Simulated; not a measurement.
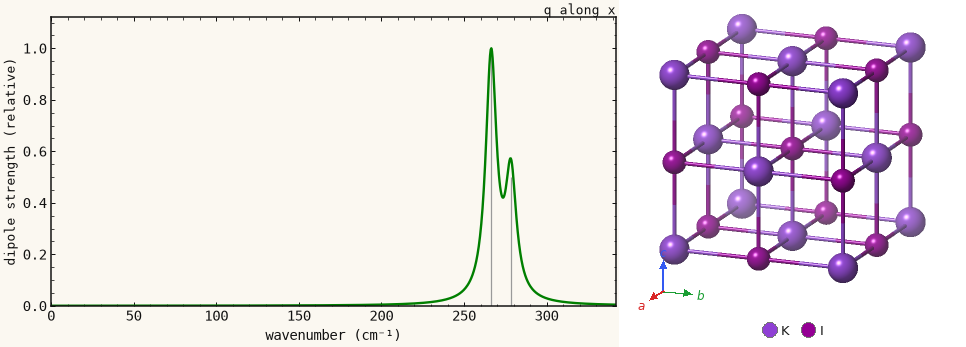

**Figure.** Polar optical modes, transverse and longitudinal, approaching the zone centre along x for KI, space group Fm-3m (No. 225). Lines are broadened by Lorentzians of 8 cm⁻¹ full width; the spectrum is scaled to its strongest line. The conventional cell is drawn beside the plot.

The transverse (TO, twofold) lines lie at 266.4 and the longitudinal (LO) ones at 278.4 cm⁻¹, the same along x, y and z by the cubic symmetry.

Computed with an electronic-structure code: optical phonons of an insulator on the approach to the zone centre along x, y and z with the field of polar modes, imaginary frequencies are negative; plane waves with PAW datasets. Level: PBE, no spin polarisation.

wave cutoff 420 eV; k mesh 8×8×8; occupations fixed; pressure 30 GPa.

The given structure:
```xyz
2
Lattice="0.0000 2.9112 2.9112 2.9112 0.0000 2.9112 2.9112 2.9112 0.0000" Properties=species:S:1:pos:R:3 pbc="T T T"
K     0.0000    0.0000    0.0000
I     2.9112    2.9112    2.9112
```

Cost: the PBE phonon run behind this took 97 s of wall time on one thread of Arm Neoverse N1, with a peak memory of 0.53 GiB. Launch command: `dft run input.yaml --threads 1 --pin off --max-ram 1228MiB --backend cpu --events-out ev --progress --plain --runs-dir out`. The host was shared, so the time is rough. The program was a development build.
